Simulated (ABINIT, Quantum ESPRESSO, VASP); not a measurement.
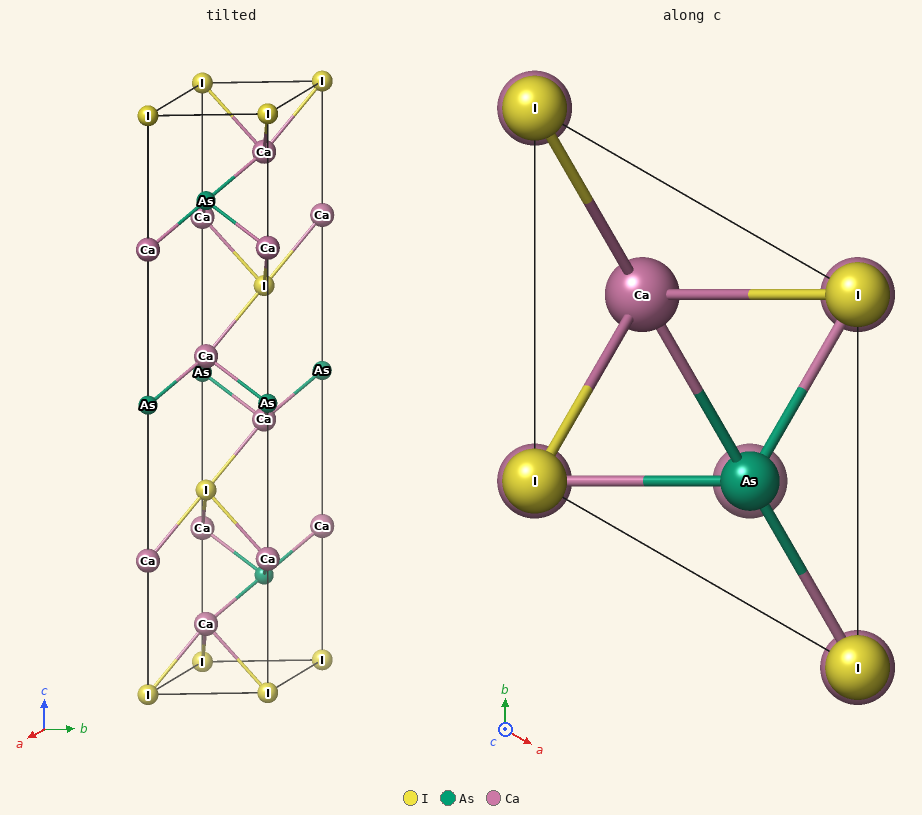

Ca2AsI, space group R-3m (No. 166), a = 4.397 Å, b = 4.397 Å, c = 22.290 Å, α = 90.00°, β = 90.00°, γ = 120.00°. We look at a ball-and-stick model of the crystal slightly off an axis and along the c axis. The wireframe shows the conventional unit cell. The cell is a structure as deposited in the Crystallography Open Database.

One fixed geometry in three programs or potential sets. Alike in all runs: functional PBE; k mesh 7 × 7 × 7 on the run's cell of 4 atoms; occupations fermi-dirac, width 0.05 eV; no spin polarisation; no spin-orbit coupling.

| program | gap (eV) | pressure (GPa) |
| --- | --- | --- |
| ABINIT (JTH PAW PBE v2.0) | ? | ? |
| VASP (PBE potentials, release 64 I, As, Ca_sv) | 1.59 | 0.4 |
| Quantum ESPRESSO (SSSP 1.3 efficiency) | 1.57 | 0.3 |

### Estimate the row of ABINIT (JTH PAW PBE v2.0).

A gap of 1.59 eV and a pressure of 0.2 GPa. The other rows span 1.57 to 1.59 eV and 0.3 to 0.4 GPa.

### Is this cell larger or smaller than the equilibrium cell of this functional?

Smaller: all pressures given are positive (0.2 to 0.4 GPa), so its volume would grow, if only a little in a stiff crystal.

Gaps are the least found on the k-mesh; a mesh with odd divisions misses some points on the zone boundary, so where the band edges lie there the true gap is smaller. Plane-wave pressures hold the error of each finite cutoff.

Caveat: spin-orbit coupling is left out, which shifts the gaps of compounds of heavy elements.

Wall-clock times with 4 atoms in the input: PBE single point in Quantum ESPRESSO, 6 min on 2 threads of Arm Neoverse V1. The times give a sense of scale. The hosts were shared with other jobs, which can slow a run. The version of Quantum ESPRESSO was 7.5.
